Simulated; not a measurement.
Input of the run:

```yaml
crystal:
  lattice:
    - [0.0, 2.8304, 2.8304]
    - [2.8304, 0.0, 2.8304]
    - [2.8304, 2.8304, 0.0]
  atoms:
    - { symbol: As, position: [0.75, 0.75, 0.75] }
    - { symbol: Al, position: [0.0, 0.0, 0.0] }
hamiltonian:
  xc: r2scan
  pseudopotentials: { kind: paw }
kpoints:
  mp_grid: { grid: [8, 8, 8] }
  band_path:
    path:
      - [[0.0, 0.0, 0.0], [0.5, 0.0, 0.5], [0.5, 0.25, 0.75], [0.375, 0.375, 0.75], [0.0, 0.0, 0.0], [0.5, 0.5, 0.5], [0.625, 0.25, 0.625], [0.5, 0.25, 0.75], [0.5, 0.5, 0.5], [0.375, 0.375, 0.75]]
      - [[0.625, 0.25, 0.625], [0.5, 0.0, 0.5]]
    npoints: 14
scf:
  occupations: { method: fermi_dirac, width: 0.05 }
  n_extra_bands: 6
output:
  forces: true
  stress: true
  eigenvalues: true
  fatbands: true
```

System: zincblende AlAs, space group F-43m (No. 216), 2 atoms in the primitive cell.

r2SCAN, built-in PAW, no spin polarisation, no spin-orbit coupling, 8×8×8 k mesh, 500 eV cutoff.

Predict the main features of the band structure. The path is Γ–X–W–K–Γ–L–U–W–L–K|U–X.

The bands leave a gap. The gap along this path is 1.80 eV and indirect, from the valence-band top at Γ to the conduction-band bottom at X; the smallest direct gap is 2.71 eV, at Γ. Three bands meet at the valence-band top at Γ: it is triply degenerate (spin aside). The top valence band spans 2.9 eV and the lowest conduction band 2.9 eV. The direct gaps are 7.60 eV at W, 4.04 eV at X and 4.49 eV at U.

Spin-orbit coupling is left out, which matters for As. The PAW data sets were made with another functional. LDA, GGA and most meta-GGA functionals understate gaps.

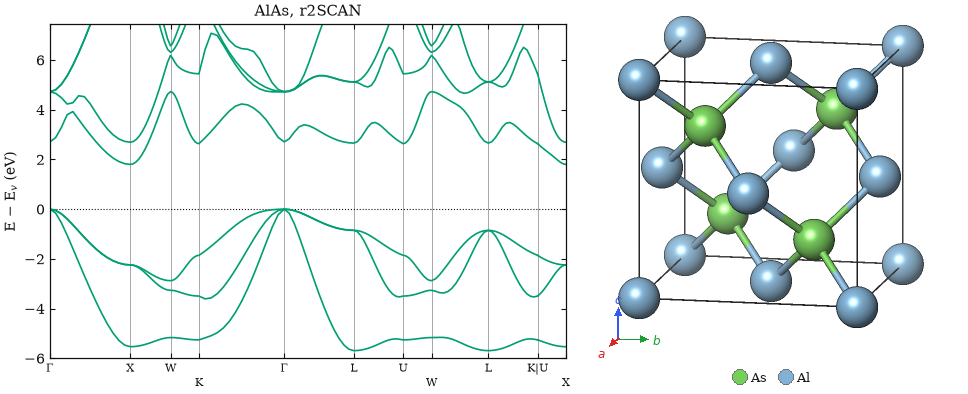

Band structure, beside the structure. Energies are counted from the top of the valence band.

Run time: the r2SCAN band structure behind this (2 atoms in its input) took 7.1 s of wall time on 2 threads of AMD EPYC 7R43 (Zen 3), with a peak memory of 0.48 GiB. The command was `dft run input.yaml --threads 2 --pin off --max-ram 5632MiB --backend cpu --events-out ev --progress --plain --runs-dir out`. The host was shared, and the program was a development build.
